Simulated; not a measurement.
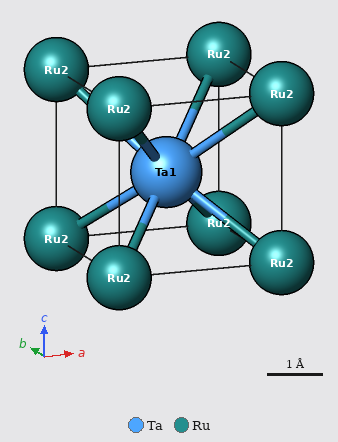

**Figure 1.** The structure (ball-and-stick view of the cell of the calculation, seen slightly off an axis; atoms are numbered from 1 in the order of the input). An atom can appear more than once, as a periodic image. Near neighbours in the periodic cell (some may lie outside the picture): Ta has 8 Ru at 2.61 to 2.91 Å; Ru has 8 Ta at 2.61 to 2.91 Å.

**TaRu: one change and its effect**

System: TaRu (2 atoms in the cell).
Method of run A: DFT r2SCAN, scalar-relativistic, plane waves, PAW, no spin polarisation.

The structure derives from an entry of the Crystallography Open Database. Text and figures count atoms from 1; the logs count them from 0 in places.

## The input, run A
```yaml
crystal:
  lattice:
    - [3.187, 0.0, 0.0]
    - [0.0, 3.187, 0.0]
    - [0.0, 0.0, 3.187]
  atoms:
    - { symbol: Ta, position: [0.472826313, 0.472826313, 0.472826313] }
    - { symbol: Ru, position: [0.0, 0.0, 0.0] }
basis:
  ecutwfc: 500
kpoints:
  mp_grid: { grid: [16, 16, 16] }
hamiltonian:
  xc: r2scan
scf:
  occupations: { method: gaussian, width: 0.15 }
output:
  forces: true
  stress: true
  eigenvalues: true
```

Launched with:
```bash
dft run input.yaml --threads 1 --pin off --max-ram 2560MiB --backend cpu --events-out ev --progress --plain --runs-dir out
```

Hardware: 1 thread of Arm Neoverse V1, 24 GiB of memory available, shared host.

## Output, shortened to warnings, some set-up lines, iterations and results (run A)
```
Basis set: ecut = 500 eV, 799 PW (Γ), exchange–correlation on 96×96×96 points (64 copies of the dense FFT grid, shifted against one another)
Symmetry: 6 space group operations
k-points: 417 of 4096 (time reversal used)
Initial density: superposition of atomic densities (neutral atoms: chi_scale 0, normalization atom), corrected by the library's trained network
[...]
SCF iter   1: F=—  HF=-15835.583813 eV  |F-HF|=—  |Δ(HF+E_count)|=         —  Δρ=1.02e-2  dr2=1.62e-2  dr2_τ=3.27e-2  ethr=1.77e-3  ⟨swp⟩=5.0  Hψ=34282  notcnv=0
SCF iter   2: F=—  HF=-15835.601457 eV  |F-HF|=—  |Δ(HF+E_count)|=   1.76e-2  Δρ=5.98e-3  dr2=1.46e-2  dr2_τ=1.61e-3  ethr=5.58e-5  ⟨swp⟩=2.2  Hψ=16758  notcnv=0
SCF iter   3: F=—  HF=-15835.602396 eV  |F-HF|=—  |Δ(HF+E_count)|=   9.39e-4  Δρ=6.89e-3  dr2=1.74e-2  dr2_τ=1.86e-3  ethr=5.04e-5  ⟨swp⟩=2.0  Hψ=10122  notcnv=0
SCF iter   4: F=—  HF=-15835.601207 eV  |F-HF|=—  |Δ(HF+E_count)|=   1.19e-3  Δρ=1.21e-3  dr2=1.91e-4  dr2_τ=2.33e-5  ethr=5.04e-5  ⟨swp⟩=1.1  Hψ=8007  notcnv=0
SCF iter   5: F=—  HF=-15835.601345 eV  |F-HF|=—  |Δ(HF+E_count)|=   1.38e-4  Δρ=6.77e-4  dr2=2.37e-4  dr2_τ=1.44e-5  ethr=6.57e-7  ⟨swp⟩=2.0  Hψ=13999  notcnv=0
SCF iter   6: F=—  HF=-15835.601345 eV  |F-HF|=—  |Δ(HF+E_count)|=   8.64e-8  Δρ=8.15e-5  dr2=2.54e-6  dr2_τ=1.56e-7  ethr=6.57e-7  ⟨swp⟩=1.0  Hψ=7939  notcnv=0
SCF iter   7: F=—  HF=-15835.601345 eV  |F-HF|=—  |Δ(HF+E_count)|=   2.05e-7  Δρ=2.25e-5  dr2=1.82e-7  dr2_τ=1.82e-8  ethr=8.75e-9  ⟨swp⟩=2.0  Hψ=13029  notcnv=0
SCF iter   8: F=-15835.601345 eV  HF=-15835.601345 eV  |F-HF|=4.11e-9  |Δ(HF+E_count)|=   2.26e-9  Δρ=7.00e-6  dr2=1.12e-8  dr2_τ=1.17e-9  ethr=3.45e-10  ⟨swp⟩=5.0  Hψ=28686  …
SCF 1 converged in 8 iterations: F = -15835.601345 eV  dr2 = 1.12e-8
SCF converged after 8 iterations
Free energy (F): -15835.601345 eV
Harris-Foulkes:  -15835.601345 eV  (|F-HF|=4.11e-9)
Internal energy: -15835.566730 eV  (E = F + TS)
E sigma→0 (E₀):  -15835.584038 eV
Entropy (-TS):   -0.034614 eV (-17.307 meV/atom)
Fermi energy:    21.045779 eV
--- Per-component energies (eV) ---
  E_band       = -216.651958
  E_kinetic    = 879.768281
  E_local      = -1969.581254  (includes V_loc(G=0)·N_el)
  E_nonlocal   = 357.296142
  E_hartree    = 661.574214
  E_xc         = -388.312084
  E_vxc        = -488.474702  (∫ρ·V_xc dr)
  E_paw        = -11901.803236  (= ΣΔE_a)
  E_vpaw       = -348.818289  (= ΣTr[D̂ρ^β])
  E_aug_tail   = 0.000165  (compensation charges beyond the density's cutoff)
  E_vtau       = 30.006675  (kinetic-family band-sum trace: ∫τ·v_τ [+ j·A + Jᵃ·Aᵃ] dr)
  E_ewald      = -3473.441722
  E_core_change = -1.067236  (= ΣΔE_core)
  E_smearing   = -0.034614  (= −TS)
  E_closure    = -0.000000  (closes the sum)
  Σ components = -15835.601345   (vs F -15835.601345, Δ=0.00e0)
--- Forces (eV/Å), atoms counted from 1 ---
  atom   1  Ta     0.37449607     0.37449607     0.37449607
  atom   2  Ru    -0.37451267    -0.37451267    -0.37451267
  max |Σ_I F_I| component: 1.66e-5 eV/Å
--- Stress (GPa, compression-positive) ---
       -6.033358       0.331065       0.331065
        0.331065      -6.033358       0.331065
        0.331065       0.331065      -6.033358
  P = ⅓ Tr σ = -6.0334 GPa (-60.334 kbar)
```

Run B used a changed input.

## The two runs side by side

| quantity | run A | run B |
| --- | --- | --- |
| outcome | converged | converged |
| free energy per atom (eV) | −7917.8007 | −7917.7808 |
| energy per atom, smearing taken to zero (eV) | −7917.7920 | −7917.7724 |
| gap on the mesh (eV) | 0.00 | 0.00 |
| pressure (GPa) | −6.03 | −4.76 |
| largest force (eV/Å) | 0.649 | 0.949 |
| SCF iterations | 8 | 8 |
| irreducible k-points | 417 | 417 |
| plane waves at Γ | 799 | 799 |
| wall time (shared host) | 52 s | 46 s |

Which change of the input explains these differences?

The change (lines with − go, lines with + come):
```diff
-    - { symbol: Ta, position: [0.472826313, 0.472826313, 0.472826313] }
+    - { symbol: Ta, position: [0.5362315826, 0.5362315826, 0.5362315826] }
```

With the same functional and potentials, run B lies 19.8 meV per atom higher. The pressure goes from −6.03 to −4.76 GPa. The largest force goes from 0.649 to 0.949 eV/Å. The number of SCF iterations is the same.

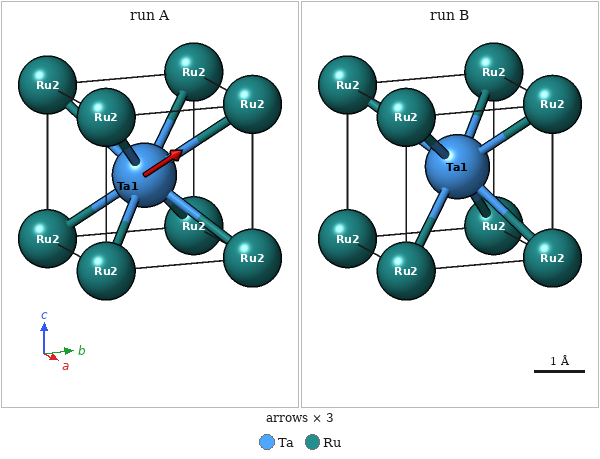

**Figure 2.** The two input geometries at one scale (ball-and-stick view of the cell of the calculation, seen slightly off an axis). The red arrows on the first give the shifts of the atoms relative to the cell, magnified 3 times. The atom that moves furthest is Ta1 (0.35 Å). Ru stays in place. The lattice vectors keep their values. Among the contacts that change: Ta1–Ru2 2.910 → 2.560 Å.

## Output, shortened to warnings, some set-up lines, iterations and results (run B)
```
Basis set: ecut = 500 eV, 799 PW (Γ), exchange–correlation on 96×96×96 points (64 copies of the dense FFT grid, shifted against one another)
Symmetry: 6 space group operations
k-points: 417 of 4096 (time reversal used)
Initial density: superposition of atomic densities (neutral atoms: chi_scale 0, normalization atom), corrected by the library's trained network
[...]
SCF iter   1: F=—  HF=-15835.544656 eV  |F-HF|=—  |Δ(HF+E_count)|=         —  Δρ=1.12e-2  dr2=2.56e-2  dr2_τ=3.49e-2  ethr=1.77e-3  ⟨swp⟩=5.0  Hψ=34432  notcnv=0
SCF iter   2: F=—  HF=-15835.562222 eV  |F-HF|=—  |Δ(HF+E_count)|=   1.76e-2  Δρ=6.57e-3  dr2=2.02e-2  dr2_τ=2.86e-3  ethr=8.83e-5  ⟨swp⟩=2.5  Hψ=16672  notcnv=0
SCF iter   3: F=—  HF=-15835.561697 eV  |F-HF|=—  |Δ(HF+E_count)|=   5.26e-4  Δρ=5.60e-3  dr2=8.49e-3  dr2_τ=1.06e-3  ethr=6.98e-5  ⟨swp⟩=2.0  Hψ=9388  notcnv=0
SCF iter   4: F=—  HF=-15835.561623 eV  |F-HF|=—  |Δ(HF+E_count)|=   7.34e-5  Δρ=2.43e-3  dr2=1.55e-3  dr2_τ=3.56e-5  ethr=2.93e-5  ⟨swp⟩=1.0  Hψ=7911  notcnv=0
SCF iter   5: F=—  HF=-15835.561633 eV  |F-HF|=—  |Δ(HF+E_count)|=   9.68e-6  Δρ=5.14e-4  dr2=7.04e-5  dr2_τ=2.69e-6  ethr=5.33e-6  ⟨swp⟩=1.0  Hψ=7928  notcnv=0
SCF iter   6: F=—  HF=-15835.561645 eV  |F-HF|=—  |Δ(HF+E_count)|=   1.21e-5  Δρ=1.05e-4  dr2=4.64e-6  dr2_τ=4.60e-7  ethr=2.43e-7  ⟨swp⟩=2.1  Hψ=10164  notcnv=0
SCF iter   7: F=—  HF=-15835.561645 eV  |F-HF|=—  |Δ(HF+E_count)|=   2.00e-7  Δρ=2.78e-5  dr2=3.18e-7  dr2_τ=5.57e-9  ethr=1.60e-8  ⟨swp⟩=1.3  Hψ=8374  notcnv=0
SCF iter   8: F=-15835.561645 eV  HF=-15835.561645 eV  |F-HF|=2.03e-9  |Δ(HF+E_count)|=   1.06e-8  Δρ=4.32e-6  dr2=4.63e-9  dr2_τ=4.99e-10  ethr=3.45e-10  ⟨swp⟩=4.6  Hψ=28528 …
SCF 1 converged in 8 iterations: F = -15835.561645 eV  dr2 = 4.63e-9
SCF converged after 8 iterations
Free energy (F): -15835.561645 eV
Harris-Foulkes:  -15835.561645 eV  (|F-HF|=2.03e-9)
Internal energy: -15835.527831 eV  (E = F + TS)
E sigma→0 (E₀):  -15835.544738 eV
Entropy (-TS):   -0.033814 eV (-16.907 meV/atom)
Fermi energy:    21.015025 eV
--- Per-component energies (eV) ---
  E_band       = -216.646158
  E_kinetic    = 880.241583
  E_local      = -1976.920484  (includes V_loc(G=0)·N_el)
  E_nonlocal   = 357.495554
  E_hartree    = 665.047950
  E_xc         = -388.411765
  E_vxc        = -488.635995  (∫ρ·V_xc dr)
  E_paw        = -11901.904861  (= ΣΔE_a)
  E_vpaw       = -348.950745  (= ΣTr[D̂ρ^β])
  E_aug_tail   = 0.000164  (compensation charges beyond the density's cutoff)
  E_vtau       = 30.028091  (kinetic-family band-sum trace: ∫τ·v_τ [+ j·A + Jᵃ·Aᵃ] dr)
  E_ewald      = -3470.008737
  E_core_change = -1.067236  (= ΣΔE_core)
  E_smearing   = -0.033814  (= −TS)
  E_closure    = -0.000000  (closes the sum)
  Σ components = -15835.561645   (vs F -15835.561645, Δ=0.00e0)
--- Forces (eV/Å), atoms counted from 1 ---
  atom   1  Ta    -0.54786873    -0.54786873    -0.54786873
  atom   2  Ru     0.54793505     0.54793505     0.54793505
  max |Σ_I F_I| component: 6.63e-5 eV/Å
--- Stress (GPa, compression-positive) ---
       -4.755468       0.694094       0.694094
        0.694094      -4.755468       0.694094
        0.694094       0.694094      -4.755468
  P = ⅓ Tr σ = -4.7555 GPa (-47.555 kbar)
```

For both runs: Spin–orbit coupling is left out, which matters for Ta. For run A: The cell is under a tension of 6.0 GPa at this level, so it is not at its volume of zero pressure.
